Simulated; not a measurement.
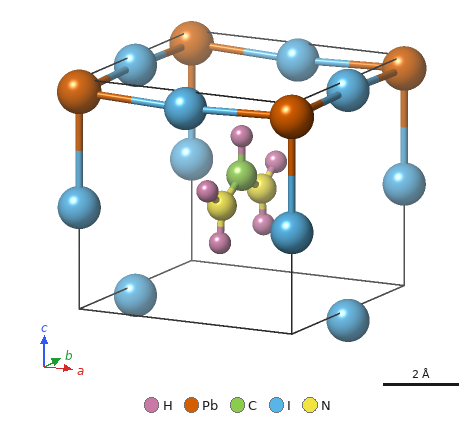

We look at a ball-and-stick model of the crystal from a general direction. The conventional unit cell is drawn as a box. Finite groups of bonded atoms are drawn whole.

H5PbC I3N2, space group Pmm2 (No. 25), a = 6.46 Å, b = 6.53 Å, c = 6.36 Å, α = 90.00°, β = 90.00°, γ = 90.00°.

Method used: DFT, r2SCAN, plane waves, PAW. It ran with plane waves up to 500 eV, a 4×4×4 k-point mesh, no spin polarisation.

### What is the electronic character?

A semiconductor at this level, with a gap of 1.74 eV, direct.

The model was built from a structure listed in the Materials Project. Earlier steps of the study may have refined or changed the cell and positions. It was the input of a calculation with the program.

The run behind this (12 atoms in its input) took 4.8 min on one NVIDIA H100 GPU, with 2 threads of AMD EPYC 7R13 (Zen 3). The host was shared, and the program was a development build.
